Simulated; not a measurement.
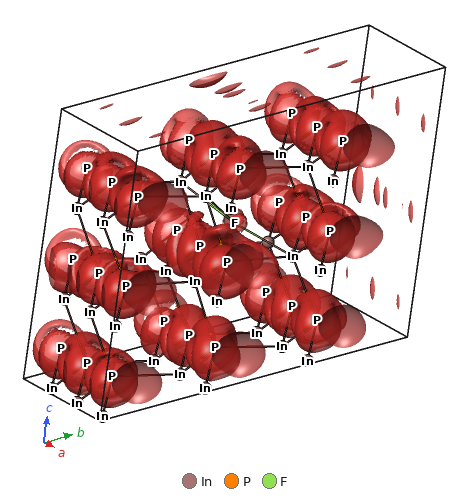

Figure 1: Interstitial F in InP (54-site supercell, charge −1 at the neutral defect's positions). Change of density from the neutral defect, for each electron added, positive where density is gained: red surfaces at +0.0015, none at −0.0015 1/Å³, in the supercell (defect at the centre) seen slightly off an axis (the regions close to the nuclei are left out). Cores are masked to 0.9 Å (In), 0.8 Å (P) and 0.6 Å (F).

Host space group F-43m; k mesh 1×1×1 (Γ alone, too coarse to place levels well against the band edges), Gaussian smearing of 0.05 eV; spin-polarised; the charge is compensated by a uniform background, with no correction for the cell's size. The F atom has relaxed 0.9 Å away from where it was put; distances are from its end position. The defect started at one place with small seeded moments; other sites and spin states weren't tried.

Theory: DFT PBE, scalar-relativistic, plane waves, PAW.

Core electrons are frozen (PAW), so the fields are smoothed inside the atomic spheres.

Where does the charge come from or go?

Answer. The map is the change of the whole density, so it holds the host's screening as well as the carrier: under 10 % of it stands above the even share that like atoms far from the site hold, and about 20 % lies on the eleven atoms within 3.1 Å of the site, out of 55. Shares are sums over atomic cells sized by the Bader volumes. Neither charge state keeps a moment in this calculation; in the one with an odd electron count both spins share partly filled bands, which isn't shown to be the ground state. The neutral cell has no gap at its Fermi level: its highest electrons sit in a partly filled band, so moments needn't be whole; PBE's narrow gaps, its spreading of carriers and the small cell can add to this.

Run times: 4 timed runs behind this (inputs of 54 to 55 atoms) took 8.7 s to 3 min of wall time each, on 8 threads of Intel Xeon Platinum 8259CL (Skylake/Cascade Lake). Launch command: `dft run input.yaml --threads 8 --pin off --max-ram 16384MiB --backend cpu --events-out ev --progress --plain --runs-dir out`. The machines were shared, so the times are rough. The program was a development build.
